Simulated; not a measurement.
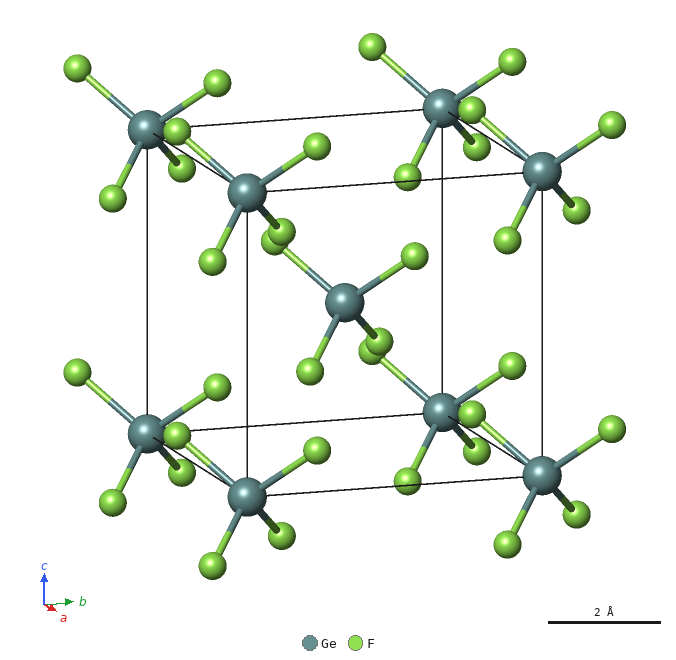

The crystal in a ball-and-stick representation, seen slightly off an axis. The edges of the conventional unit cell are marked. Finite groups of bonded atoms are drawn whole. Cell: a = 5.58 Å, b = 5.58 Å, c = 5.58 Å, α = 90.00°, β = 90.00°, γ = 90.00°.

The model was built from a structure as deposited in the Crystallography Open Database. Earlier steps of the study may have refined or changed the cell and positions. The program was used for an electronic-structure calculation on it.

Q: What is this?

A: The solid is GeF₄. Space group I-43m (No. 217), lattice body-centred cubic. One cell contains 2 Ge, 8 F, 10 atoms in all. Ge is linked to four F in a tetrahedral arrangement at about 1.7 Å. Each F atom is coordinated by one Ge at about 1.7 Å. The bonds build separate GeF4 groups.

Method used: DFT r2SCAN, scalar-relativistic, plane waves, PAW. It ran with 500 eV cutoff, k-points about 0.27 Å⁻¹ apart, Gaussian smearing of 0.02 eV, no spin polarisation.

Q: Metal or not?

A: An insulator at this level, with a gap of 6.33 eV, indirect.

Q: What are the atomic charges by Bader's partition?

A: Ge +2.72 e; F -0.68 e.

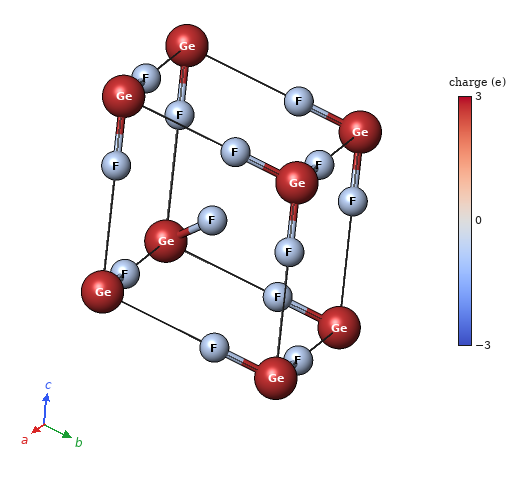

The atoms coloured by those charges. The run's cell of 5 atoms is drawn, so axes and origin can differ from the first picture.

Q: Do the forces and the stress vanish for this geometry?

A: No. The largest force is 0.70 eV/Å, on F. The pressure is -3.6 GPa, so the cell would contract.

Run time: the r2SCAN single point behind this (5 atoms in its input) needed 72 s of wall time on one thread (processor not recorded). The program was a development build.
